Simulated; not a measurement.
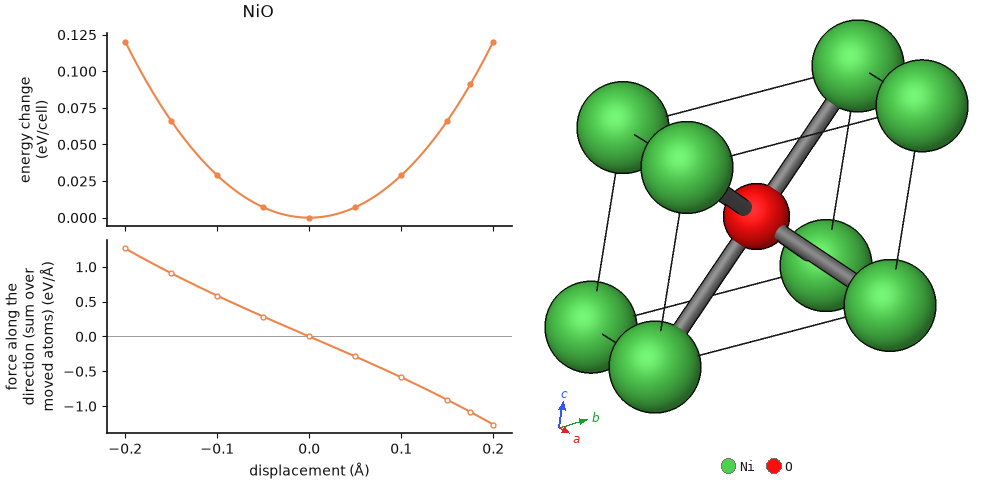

Energy change and force along the direction (sum over moved atoms) against displacement for NiO, space group Fm-3m (No. 225). The cell is drawn beside the plot.

The points at displacement −0.15, −0.05, 0.1 and 0.2 follow from computed ones by symmetry.

The energy rises on both sides of the starting structure, which is therefore the lowest of these points. The energy change is 0.1203 eV/cell at displacement −0.200 Å and 0.1203 eV/cell at 0.200 Å; the lowest computed point is at displacement 0.000 Å (0.0000 eV/cell). The force along the direction (sum over moved atoms) falls from 1.26 eV/Å at displacement −0.200 Å to −1.26 eV/Å at 0.200 Å, and changes sign near 0.000 Å. The harmonic force constant k (E = k x²/2 near the start) is 5.69 eV/Å².

Method: all atoms of one element of a crystal moved along a line, all else fixed, by plane-wave density functional theory with PAW datasets, free energies less that of the undisturbed cell; scalar-relativistic. Level: r2SCAN+U, collinear spin.

wave cutoff 500 eV; k mesh 10×10×10; occupations Gaussian; smearing width 0.05 eV; k shift (0, 0, 0) (mesh steps); start relaxed; moved element Ni; direction (0, −0.7071, −0.7071) (Cartesian unit vector).

Starting cell:
```
CELL_PARAMETERS angstrom
0.00000 2.11201 2.11201
2.11201 0.00000 2.11201
2.11201 2.11201 0.00000
ATOMIC_POSITIONS crystal
Ni 0.00000 0.00000 0.00000
O 0.50000 0.50000 0.50000
```

Keep in mind: state may not be the lowest.

Time and hardware: 6 of the runs behind this (r2SCAN+U single point; inputs of 2 atoms) needed 83 s to 4.5 min of wall time each (median 4 min), on one thread of Intel Xeon at 2.5 GHz (Skylake/Cascade Lake). Launch command: `dft run input.yaml --threads 1 --pin off --max-ram 2560MiB --backend cpu --events-out ev --progress --plain --runs-dir out`. The hosts were shared, so the times are rough. The program was a development build.
